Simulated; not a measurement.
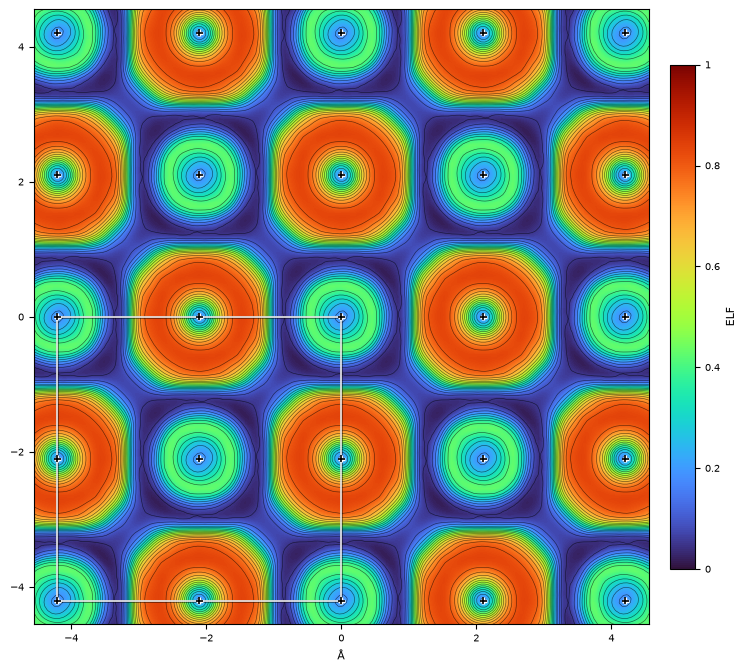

The electron localisation function on a plane through atoms (crosses mark nuclei in the plane).

Method: DFT, HSE06, plane waves, PAW.

Candidates:
A. NaF, a = 3.34 Å, b = 3.34 Å, c = 4.59 Å, α = 90.00°, β = 90.00°, γ = 90.00°. Space group I4/mmm; started from the measured structure prototype, which need not be the ambient phase; changed on purpose from its base cell (biaxial xy strain +2.8%).
B. WSe2, a = 3.30 Å, b = 3.30 Å, c = 7.18 Å, α = 90.00°, β = 90.00°, γ = 120.00°. Space group P-6m2; a cell that goes back to a database of computed crystals (as listed there, or changed since), not necessarily the ambient phase; started from the database structure prototype, which need not be the ambient phase.
C. MgO, a = 4.20 Å, b = 4.20 Å, c = 4.20 Å, α = 90.00°, β = 90.00°, γ = 90.00°. Space group Fm-3m; started from the rocksalt prototype, which need not be the ambient phase.

Question: Which candidate gave the map?

Answer: Candidate C: MgO on the (100) plane of the conventional cell, which holds Mg and O. Mg–O (2.10 Å): the ELF peaks at about 0.85 in the valence shell of O, 0.6 Å from its nucleus, and is about 0.35 at the midpoint: a closed-shell, largely ionic contact.

Time and hardware: 3 timed runs behind this (HSE06 single point; inputs of 2 to 3 atoms) needed 13 to 36 s of wall time each, on 2 to 4 threads of various Arm Neoverse and Intel Xeon processors. The hosts were shared, so the times are rough. The program was a development build.
